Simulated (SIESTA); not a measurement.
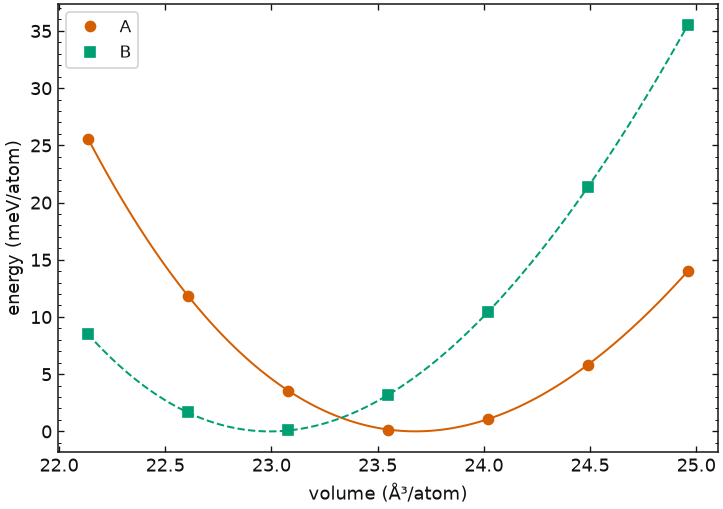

The figure compares two calculations of the energy against volume, each curve from its own zero. The first is for HgS, space group P3_221 (No. 154).

The cell holds 6 atoms.

Computed with SIESTA 5.4.2: DFT in numerical atomic orbitals with pseudopotentials, no spin polarisation; energies at scaled volumes of the given cell, shape and fractions fixed, counted from the fit's minimum, third-order Birch-Murnaghan fit. Level: LDA.

k mesh 6×6×2; occupations Fermi–Dirac; smearing width 0.05 eV; potentials PseudoDojo 0.4 standard, converted to PSML, two zetas on semicore shells; program settings basis DZP, mesh cutoff 800 Ry.

In the second, the level changes from LDA to PBEsol.

**Which of A and B is the second calculation, and what did the change do?**

A. The equilibrium volume rises from 22.99 to 23.68 Å³/atom (+3.0 %) and the bulk modulus falls from 79.4 to 71.6 GPa (−10 %).

For both, limits of the calculation: mulliken charges of long orbitals; short basis over semicore shells; spin-orbit coupling left out, heavy elements; valence orbitals made in semicore potential; the atomic fractions, and in a volume scan the shape, are frozen while scaling, which makes layered, chain and framework solids too stiff.

V0 and the bulk modulus come from third-order Birch–Murnaghan fits.

Wall-clock times with 6 atoms in the input: PBEsol single point (7 runs), 38 to 44 s each; LDA single point (7 runs), 88 s to 1.9 min each; PBEsol equation of state, 4.8 min; LDA equation of state, 12 min. They ran on one thread of Arm Neoverse V2 or Intel Xeon at 2.5 GHz (Skylake/Cascade Lake). This isn't a like-for-like benchmark. The hosts were shared, so the times are rough.
